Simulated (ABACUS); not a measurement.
# Si (P6_3/mmc) in ABACUS: reference runs

How does Si come out in PBE? The cell is run as given and disturbed.

All numbers are computed with ABACUS 3.10.1; they aren't measurements. Logs are shortened: lines on timing, memory, paths and dates and some standing lists are left out, and cuts for length are marked.

## (1) The structure

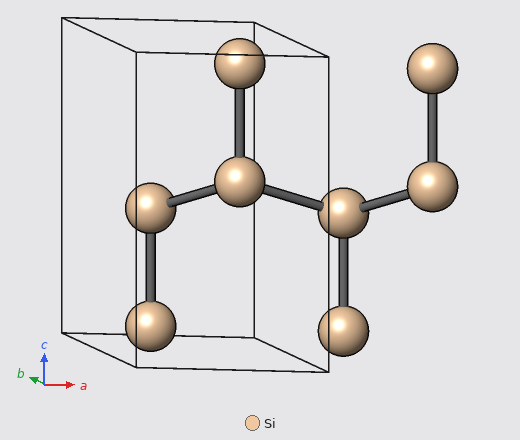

The structure, seen slightly off an axis (silicon light orange).

This isn't the form of Si at room conditions, which is diamond.

## (2) Single point, PBE

INPUT reads:

```
INPUT_PARAMETERS
suffix              Si
calculation         scf
basis_type          pw
pseudo_dir          ./
symmetry            1
dft_functional      pbe
ecutwfc             36
pseudo_rcut         10
nspin               1
nbands              12
ks_solver           dav
smearing_method     fd
smearing_sigma      0.00367493
scf_thr             1e-08
scf_nmax            100
mixing_type         broyden
mixing_beta         0.7
cal_force           1
cal_stress          1
kpar                4
```

STRU reads:

```
ATOMIC_SPECIES
Si 28.0850 Si.upf

LATTICE_CONSTANT
1.8897261246

LATTICE_VECTORS
3.8313174605 0.0000000000 0.0000000000
-1.9156587303 3.3180182508 0.0000000000
0.0000000000 0.0000000000 6.3326220002

ATOMIC_POSITIONS
Direct

Si
0.0
4
0.6666666667 0.3333333333 0.9369905000 1 1 1
0.3333333333 0.6666666667 0.4369905000 1 1 1
0.6666666667 0.3333333333 0.5630095000 1 1 1
0.3333333333 0.6666666667 0.0630095000 1 1 1
```

KPT reads:

```
K_POINTS
0
Gamma
8 8 4 0 0 0
```

Potentials or basis: PseudoDojo NC SR 0.4.1 PBE standard, plane waves.

Started as:

```
$ OMP_NUM_THREADS=1 mpirun -np 4 abacus > log
```

running log:

```text
ABACUS v3.10.1

               Atomic-orbital Based Ab-initio Computation at UStc

 ------------------------------------------------------------------------------------

 READING GENERAL INFORMATION
                           global_out_dir = OUT.Si/
                           global_in_card = INPUT
                               pseudo_dir = ./
                              orbital_dir =
                                    DSIZE = 4
                                    GSIZE = 1

 READING UNITCELL INFORMATION
                                    ntype = 1
                  lattice constant (Bohr) = 1.88973
              lattice constant (Angstrom) = 1

 READING ATOM TYPE 1
                               atom label = Si
                      L=0, number of zeta = 1
                      L=1, number of zeta = 1
                      L=2, number of zeta = 1
             number of atom for this type = 4

                        TOTAL ATOM NUMBER = 4
DIRECT COORDINATES
    atom                   x                   y                   z     mag                  vx                  vy                  vz
taud_Si1            0.6666666667        0.3333333333        0.9369905000  0.0000        0.0000000000        0.0000000000        0.0000000000
taud_Si2            0.3333333333        0.6666666667        0.4369905000  0.0000        0.0000000000        0.0000000000        0.0000000000
taud_Si3            0.6666666667        0.3333333333        0.5630095000  0.0000        0.0000000000        0.0000000000        0.0000000000
taud_Si4            0.3333333333        0.6666666667        0.0630095000  0.0000        0.0000000000        0.0000000000        0.0000000000

                          Volume (Bohr^3) = 543.259
                             Volume (A^3) = 80.5026

 Lattice vectors: (Cartesian coordinate: in unit of a_0)
             +3.83132                  +0                  +0
             -1.91566            +3.31802                  +0
                   +0                  +0            +6.33262
 Reciprocal vectors: (Cartesian coordinate: in unit of 2 pi/a_0)
            +0.261007           +0.150692                  -0
                   -0           +0.301385                  -0
                   +0                  -0           +0.157912
 The esolver type has been set to : ksdft_pw

                PAO radial cut off (Bohr) = 10

 Read in pseudopotential file is Si.upf
                     pseudopotential type = NC
          exchange-correlation functional = PBE
                 nonlocal core correction = 1
                        valence electrons = 4
                                     lmax = 2
                           number of zeta = 2
                     number of projectors = 6
                           L of projector = 0
                           L of projector = 0
                           L of projector = 1
                           L of projector = 1
[... 181 lines left out ...]

 -------------------------------------------
 SELF-CONSISTENT
 -------------------------------------------
                                 init_chg = atomic

 PW ALGORITHM --------------- ION=   1  ELEC=   1--------------------------------
 Notice: Threshold on eigenvalues was too large.
 hsover_error=0.16 > DRHO=0.111996
 Origin diag ethr = 0.01
 New diag ethr = 0.000699978

 Density error is 0.112844287178
                          Error Threshold = 0.000699977868763
----------------------------------------------------------
     Energy           Rydberg                 eV
----------------------------------------------------------
 E_KohnSham     -33.8441555228       -460.4733591078
 E_Harris       -33.4117761351       -454.5905357385
 E_Fermi        0.4566990725         6.2137096580
----------------------------------------------------------
[... 51 lines left out ...]
 Density error is 6.73684709017e-09
                          Error Threshold = 2.22990269862e-09
----------------------------------------------------------
     Energy           Rydberg                 eV
----------------------------------------------------------
 E_KohnSham     -33.8465575488       -460.5060403481
 E_KS(sigma->0) -33.8465513249       -460.5059556674
 E_Harris       -33.8465171678       -460.5054909366
 E_band         1.3208083576         17.9705196288
 E_one_elec     9.7568685359         132.7490067249
 E_Hartree      2.2426414436         30.5127022043
 E_xc           -12.3559013844       -168.1106627543
 E_Ewald        -33.4901536960       -455.6569171617
 E_entropy(-TS) -0.0000124478        -0.0001693613
 E_descf        0.0000000000         0.0000000000
 E_exx          0.0000000000         0.0000000000
 E_Fermi        0.4869065094         6.6247029217
----------------------------------------------------------

 charge density convergence is achieved
 final etot is -460.50604035 eV
 EFERMI = 6.6247029217 eV

 STATE ENERGY(eV) AND OCCUPATIONS    NSPIN == 1
 1/8 kpoint (Cartesian) = 0.0000 0.0000 0.0000 (1967 pws)
       1       -5.76722     0.00781250
       2       -3.48462     0.00781250
       3      -0.790673     0.00781250
       4        4.90959     0.00781250
       5        4.90959     0.00781250
       6        6.07735     0.00781236
       7        6.42951     0.00765808
       8        6.42951     0.00765808
       9        7.45154    5.13974e-10
      10        8.42626    1.75666e-18
      11        8.42626    1.75666e-18
      12        8.76220    2.12202e-21
[... 57 lines left out ...]
 6/8 kpoint (Cartesian) = -0.032626 0.056510 0.0000 (1983 pws)
       1       -5.22843      0.0468750
       2       -2.93294      0.0468750
       3      -0.595771      0.0468750
       4        2.50773      0.0468750
       5        3.74875      0.0468750
       6        3.89793      0.0468750
       7        5.37922      0.0468750
       8        5.43191      0.0468750
       9        8.51929    1.63980e-18
      10        8.70158    4.28003e-20
      11        9.27416    4.55025e-25
      12        10.0292    1.25943e-31

[... levels at 2 further k points ...]

------------------------------------------------------------------------------------------
 TOTAL-FORCE (eV/Angstrom)
------------------------------------------------------------------------------------------
                       Si1         0.0000000000         0.0000000000         0.0067285915
                       Si2         0.0000000000         0.0000000000         0.0067285915
                       Si3         0.0000000000         0.0000000000        -0.0067285915
                       Si4         0.0000000000         0.0000000000        -0.0067285915
------------------------------------------------------------------------------------------

----------------------------------------------------------------
 TOTAL-STRESS (KBAR)
----------------------------------------------------------------
        13.5759158596         0.0000000002         0.0000000000
         0.0000000002        13.5759158592         0.0000000000
         0.0000000000         0.0000000000        13.2308425323
----------------------------------------------------------------
 TOTAL-PRESSURE: 13.460891 KBAR

 --------------------------------------------
 !FINAL_ETOT_IS -460.5060403480542846 eV
 --------------------------------------------
```

stdout:

```text
ABACUS v3.10.1

               Atomic-orbital Based Ab-initio Computation at UStc

 UNIFORM GRID DIM        : 27 * 27 * 45
 UNIFORM GRID DIM(BIG)   : 27 * 27 * 45
 ---------------------------------------------------------
[... 23 lines left out ...]
----------------------------------------------------------------
 TOTAL-STRESS (KBAR)
----------------------------------------------------------------
        13.5759158596         0.0000000002         0.0000000000
         0.0000000002        13.5759158592         0.0000000000
         0.0000000000         0.0000000000        13.2308425323
----------------------------------------------------------------
 TOTAL-PRESSURE: 13.460891 KBAR
```

Wall time 2.7 s (4 MPI ranks of AMD EPYC 9R14 (Zen 4), shared host); peak memory 0.24 GiB.

What came out:

| Item | Value |
| --- | --- |
| Free energy | -460.5060 eV |
| Pressure | 1.3 GPa |
| Largest force | 0.007 eV/Å |
| Band gap on the k mesh | 0.42 eV, indirect (least direct gap 1.02 eV) |

Forces on the atoms (eV/Å):
```
Si   0.000  0.000  0.007
Si   0.000  0.000  0.007
Si   0.000  0.000 -0.007
Si   0.000  0.000 -0.007
```

A k mesh can miss the band edges. A hybrid or GW would open this gap; PBE tends to underestimate it.

## (3) Single point, PBE (atoms moved at random, drawn with an rms of 0.05 Å)

INPUT is that of step 2.

STRU reads:

```
ATOMIC_SPECIES
Si 28.0850 Si.upf

LATTICE_CONSTANT
1.8897261246

LATTICE_VECTORS
3.8313174605 0.0000000000 0.0000000000
-1.9156587303 3.3180182508 0.0000000000
0.0000000000 0.0000000000 6.3326220002

ATOMIC_POSITIONS
Direct

Si
0.0
4
0.6624090000 0.3337130000 0.9403250000 1 1 1
0.3346860000 0.6586850000 0.4343140000 1 1 1
0.6743670000 0.3454220000 0.5621860000 1 1 1
0.3142490000 0.6473930000 0.0588250000 1 1 1
```

KPT is that of step 2.

Potentials or basis: PseudoDojo NC SR 0.4.1 PBE standard, plane waves.

Started as:

```
$ OMP_NUM_THREADS=1 mpirun -np 4 abacus > log
```

running log:

```text
ABACUS v3.10.1

               Atomic-orbital Based Ab-initio Computation at UStc

 ------------------------------------------------------------------------------------

 READING GENERAL INFORMATION
                           global_out_dir = OUT.Si/
                           global_in_card = INPUT
                               pseudo_dir = ./
                              orbital_dir =
                                    DSIZE = 4
                                    GSIZE = 1

 READING UNITCELL INFORMATION
                                    ntype = 1
                  lattice constant (Bohr) = 1.88973
              lattice constant (Angstrom) = 1

 READING ATOM TYPE 1
                               atom label = Si
                      L=0, number of zeta = 1
                      L=1, number of zeta = 1
                      L=2, number of zeta = 1
             number of atom for this type = 4

                        TOTAL ATOM NUMBER = 4
DIRECT COORDINATES
    atom                   x                   y                   z     mag                  vx                  vy                  vz
taud_Si1            0.6624090000        0.3337130000        0.9403250000  0.0000        0.0000000000        0.0000000000        0.0000000000
taud_Si2            0.3346860000        0.6586850000        0.4343140000  0.0000        0.0000000000        0.0000000000        0.0000000000
taud_Si3            0.6743670000        0.3454220000        0.5621860000  0.0000        0.0000000000        0.0000000000        0.0000000000
taud_Si4            0.3142490000        0.6473930000        0.0588250000  0.0000        0.0000000000        0.0000000000        0.0000000000

                          Volume (Bohr^3) = 543.259
                             Volume (A^3) = 80.5026

 Lattice vectors: (Cartesian coordinate: in unit of a_0)
             +3.83132                  +0                  +0
             -1.91566            +3.31802                  +0
                   +0                  +0            +6.33262
 Reciprocal vectors: (Cartesian coordinate: in unit of 2 pi/a_0)
            +0.261007           +0.150692                  -0
                   -0           +0.301385                  -0
                   +0                  -0           +0.157912
 The esolver type has been set to : ksdft_pw

                PAO radial cut off (Bohr) = 10

 Read in pseudopotential file is Si.upf
                     pseudopotential type = NC
          exchange-correlation functional = PBE
                 nonlocal core correction = 1
                        valence electrons = 4
                                     lmax = 2
                           number of zeta = 2
                     number of projectors = 6
                           L of projector = 0
                           L of projector = 0
                           L of projector = 1
                           L of projector = 1
                           L of projector = 2
                           L of projector = 2
     initial pseudo atomic orbital number = 16

 SETUP THE ELECTRONS NUMBER
            electron number of element Si = 4
      total electron number of element Si = 16
            AUTOSET number of electrons:  = 16
                           occupied bands = 8
                                   NBANDS = 12
                                   NLOCAL = 36

 SETUP THE PLANE WAVE BASIS
 energy cutoff for charge/potential (unit:Ry) = 144
            fft grid for charge/potential = [ 27, 27, 45 ]
                        fft grid division = [ 1, 1, 1 ]
        big fft grid for charge/potential = [ 27, 27, 45 ]
                                     nbxx = 32805
                                     nrxx = 32805

 SETUP PLANE WAVES FOR CHARGE/POTENTIAL
                    number of plane waves = 15891
                         number of sticks = 511
[... 99 lines left out ...]
[... K-POINTS DIRECT COORDINATES: 132 rows ...]

           k-point number in this process = 33
       minimum distributed K point number = 33
[... stars of the k points ...]

[... K-POINTS CARTESIAN COORDINATES: 33 rows ...]

[... K-POINTS DIRECT COORDINATES: 33 rows ...]

 SETUP PLANE WAVES FOR WAVE FUNCTIONS
     energy cutoff for wavefunc (unit:Ry) = 36
              fft grid for wave functions = [ 27, 27, 45 ]
                    number of plane waves = 2815
                         number of sticks = 163

 PARALLEL PW FOR WAVE FUNCTIONS
     PROC   COLUMNS(POT)             PW
        1            163           2815
 --------------- sum -------------------
        1            163           2815

 SETUP NONLOCAL PSEUDOPOTENTIALS IN PLANE WAVE BASIS
 Si non-local projectors:
 projector 1 L=0
 projector 2 L=0
 projector 3 L=1
 projector 4 L=1
 projector 5 L=2
 projector 6 L=2
      TOTAL NUMBER OF NONLOCAL PROJECTORS = 72

 Init Non-Local PseudoPotential table :
 Init Non-Local-Pseudopotential done.

                                     npwx = 1994

 Make real space PAO into reciprocal space.
       max mesh points in Pseudopotential = 1001
     dq(describe PAO in reciprocal space) = 0.01
                                    max q = 724

 number of pseudo atomic orbitals for Si is 2
WARNING: norm of atomic wavefunction # 2 of atomic type Si is 0.999847, renormalized

 -------------------------------------------
 SELF-CONSISTENT
 -------------------------------------------
                                 init_chg = atomic

 PW ALGORITHM --------------- ION=   1  ELEC=   1--------------------------------
 Notice: Threshold on eigenvalues was too large.
 hsover_error=0.16 > DRHO=0.112155
 Origin diag ethr = 0.01
 New diag ethr = 0.000700968

 Density error is 0.113196375315
                          Error Threshold = 0.000700967576859
----------------------------------------------------------
     Energy           Rydberg                 eV
----------------------------------------------------------
 E_KohnSham     -33.8389717841       -460.4028307251
 E_Harris       -33.4062746564       -454.5156842802
 E_Fermi        0.4606519592         6.2674914404
----------------------------------------------------------
[... 63 lines left out ...]
 Density error is 1.49985677544e-09
                          Error Threshold = 1.94794252436e-10
----------------------------------------------------------
     Energy           Rydberg                 eV
----------------------------------------------------------
 E_KohnSham     -33.8414838772       -460.4370095052
 E_KS(sigma->0) -33.8414575183       -460.4366508744
 E_Harris       -33.8415049546       -460.4372962781
 E_band         1.3155110514         17.8984460804
 E_one_elec     9.7435892871         132.5683332767
 E_Hartree      2.2468362727         30.5697757818
 E_xc           -12.3564324041       -168.1178876483
 E_Ewald        -33.4754243152       -455.4565136538
 E_entropy(-TS) -0.0000527177        -0.0007172616
 E_descf        0.0000000000         0.0000000000
 E_exx          0.0000000000         0.0000000000
 E_Fermi        0.4895535765         6.6607181166
----------------------------------------------------------

 charge density convergence is achieved
 final etot is -460.43700951 eV
 EFERMI = 6.6607181166 eV

 STATE ENERGY(eV) AND OCCUPATIONS    NSPIN == 1
 1/33 kpoint (Cartesian) = 0.0000 0.0000 0.0000 (1967 pws)
       1       -5.77941     0.00781250
       2       -3.52575     0.00781250
       3      -0.719294     0.00781250
       4        4.66359     0.00781250
       5        5.09482     0.00781250
       6        6.11126     0.00781237
       7        6.20772     0.00781159
       8        6.64037     0.00469028
       9        7.41320    2.27405e-09
      10        8.23050    1.81073e-16
      11        8.64138    4.88663e-20
      12        8.71531    1.11379e-20
[... 57 lines left out ...]
 6/33 kpoint (Cartesian) = 0.0000 0.037673 0.0000 (1966 pws)
       1       -5.60087      0.0156250
       2       -3.34414      0.0156250
       3      -0.623944      0.0156250
       4        3.75321      0.0156250
       5        4.35884      0.0156250
       6        5.37435      0.0156250
       7        5.83200      0.0156250
       8        5.93665      0.0156250
       9        7.76781    3.78214e-12
      10        8.86419    1.13426e-21
      11        9.05269    2.61445e-23
      12        9.11862    6.99495e-24

[... levels at 27 further k points ...]

------------------------------------------------------------------------------------------
 TOTAL-FORCE (eV/Angstrom)
------------------------------------------------------------------------------------------
                       Si1        -0.2818155822        -0.7797188480        -0.5415210045
                       Si2        -0.2338081114         0.7289187572         0.0068211618
                       Si3         0.1889691096        -0.7703453919         0.1291763248
                       Si4         0.3266545841         0.8211454826         0.4055235179
------------------------------------------------------------------------------------------

----------------------------------------------------------------
 TOTAL-STRESS (KBAR)
----------------------------------------------------------------
        42.2587177186         1.2426623611         5.2290128494
         1.2426623611        -1.6591830375         0.1667694865
         5.2290128494         0.1667694865         6.0387585223
----------------------------------------------------------------
 TOTAL-PRESSURE: 15.546098 KBAR

 --------------------------------------------
 !FINAL_ETOT_IS -460.4370095052116767 eV
 --------------------------------------------
```

Wall time 10 s (4 MPI ranks of AMD EPYC 9R14 (Zen 4), shared host); peak memory 0.32 GiB.

Results:

- Free energy: -460.4370 eV
- Pressure: 1.6 GPa
- Largest force: 0.990 eV/Å
- Band gap on the k mesh: 0.06 eV, indirect (least direct gap 0.77 eV)

Forces in eV/Å, atoms in the order of the input:
```
Si  -0.282 -0.780 -0.542
Si  -0.234  0.729  0.007
Si   0.189 -0.770  0.129
Si   0.327  0.821  0.406
```

Stress tensor (GPa, compression positive):
```
 4.23  0.12  0.52
 0.12 -0.17  0.02
 0.52  0.02  0.60
```
